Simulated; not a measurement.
Take the following structure.

```xyz
4
Lattice="3.5500 0.0000 0.0000 0.0000 3.5500 0.0000 0.0000 0.0000 6.3100" Properties=species:S:1:pos:R:3 pbc="T T T"
Zr    0.0000    1.7750    1.1989
Zr    1.7750    0.0000    5.1111
S     0.0000    1.7750    4.3539
S     1.7750    0.0000    1.9561
```

What would you see if this were drawn?

The structure is one of ZrS. It is primitive tetragonal, space group P4/nmm (No. 129). The cell comprises 2 formula units: 2 Zr, 2 S. Each Zr atom is coordinated by six S at 2.62 to 3.16 Å. Each S atom is coordinated by six Zr at 2.62 to 3.16 Å. Some metal-metal contacts may not be counted. The bonds build a three-dimensional framework.

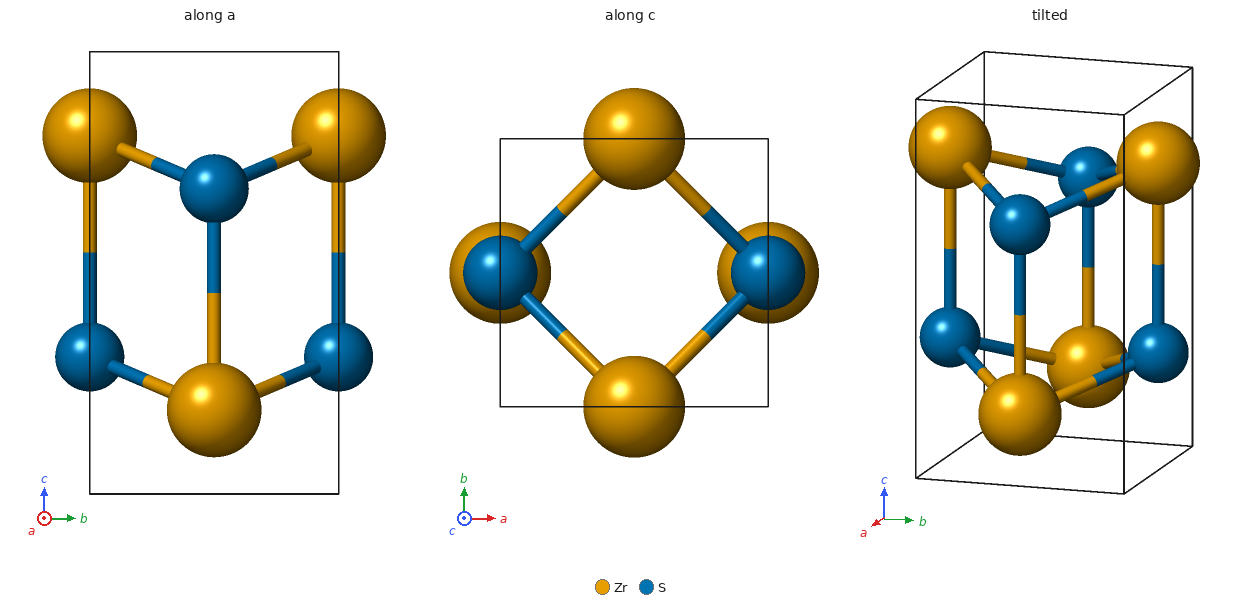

Structure drawing (ball-and-stick), viewed along the a axis, along the c axis and slightly off an axis. Atoms at the boundary of the conventional unit cell (the box) are drawn once for each face, edge or corner they touch. Colours: zirconium orange, sulfur blue.

Origin of the cell: a structure as deposited in the Crystallography Open Database. Earlier steps of the study may have refined or changed the cell and positions. It went into a calculation with the program.

At this level of theory the cell isn't at rest (stretched, at -11 GPa), so its distances can differ from those at equilibrium, the more so the softer the solid.

Run time: a run of the PBEsol single point behind this (4 atoms in its input) took 2.3 s on one thread (processor not recorded). The program was a development build.
